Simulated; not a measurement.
```
Ru
1.0
     1.34476   -2.32920    0.00000
     1.34476    2.32920    0.00000
     0.00000    0.00000   15.75576
Ru
6
Direct
  0.66667 0.33333 0.33733
  0.66667 0.33333 0.79760
  0.66667 0.33333 0.06747
  0.33333 0.66667 0.66267
  0.33333 0.66667 0.93253
  0.33333 0.66667 0.20240
```

Space group P-3m1; not relaxed (largest force 0.8 eV/Å); computed pressure about −6 GPa in this cell; computed without spin polarisation.

Computed with an electronic-structure code, DFT PBEsol, scalar-relativistic, plane waves, PAW.

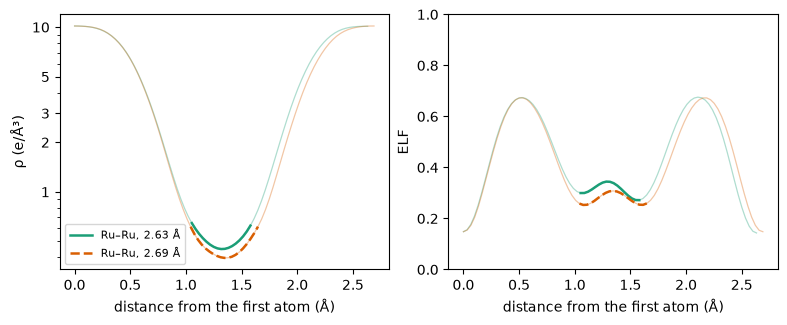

Ru. Valence electron density and ELF along straight lines between neighbouring atoms. Thin, pale parts lie inside the atomic spheres.

Core electrons are frozen (PAW), and the valence fields are smoothed inside the atomic spheres.

Compare the contacts.

Ru–Ru (2.63 Å): the density is about 0.45 e/Å³ at the midpoint; the ELF is about 0.35 at the midpoint.
Ru–Ru (2.69 Å): ρ is about 0.4 e/Å³ halfway; the ELF is about 0.30 at the midpoint.

Run time: the PBEsol single point behind this (6 atoms in its input) took 73 s of wall time on 2 threads of Arm Neoverse V2, with a peak memory of 1.2 GiB. The host was shared with other jobs. The program was a development build.
